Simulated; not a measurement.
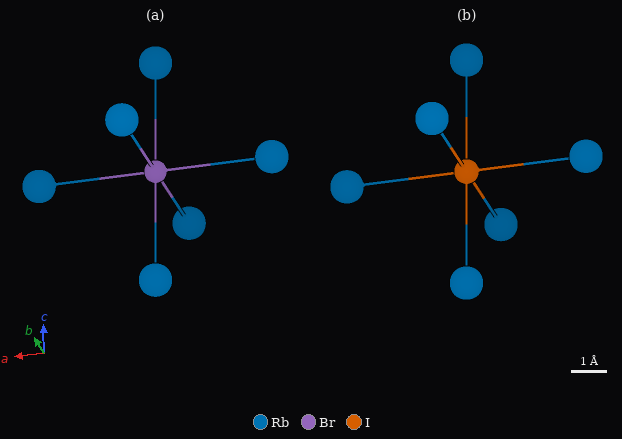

Left: perfect RbBr. Right: the same region with one point defect, after relaxing the atoms in a supercell of 32 sites. A ball-and-stick model of the atoms within 3.8 Å of one point, seen from a free direction.

All numbers below come from DFT PBE, scalar-relativistic, plane waves, PAW. (plane-wave cutoff 420 eV; k-point mesh 2 × 2 × 2; occupations gaussian; smearing width 0.01 eV; mesh shifted by (0.5, 0.5, 0.5); collinear spin) The cell is small and the k-mesh coarse, so the numbers are rough. A uniform background neutralises the charged cell. The axes drawn are those of the host's conventional cell.

Which defect is it?

Answer. A bromine atom is replaced by iodine.

The charge state of the cell is −1.

What does the relaxation do around it?

Answer. In the host the Br atom has 6 Rb at 3.51 Å; the I atom ends with 6 Rb at 3.60 Å. Of the host's atoms, a rubidium atom moves furthest from its site, by 0.09 Å.

Wall times with 32 atoms in the input, where recorded: PBE single point, 10 s; PBE relaxation, 56 s. They ran on 4 threads of Arm Neoverse V2. The times give a sense of scale, and aren't a controlled comparison. The machines were shared with other jobs. The program was a development build.
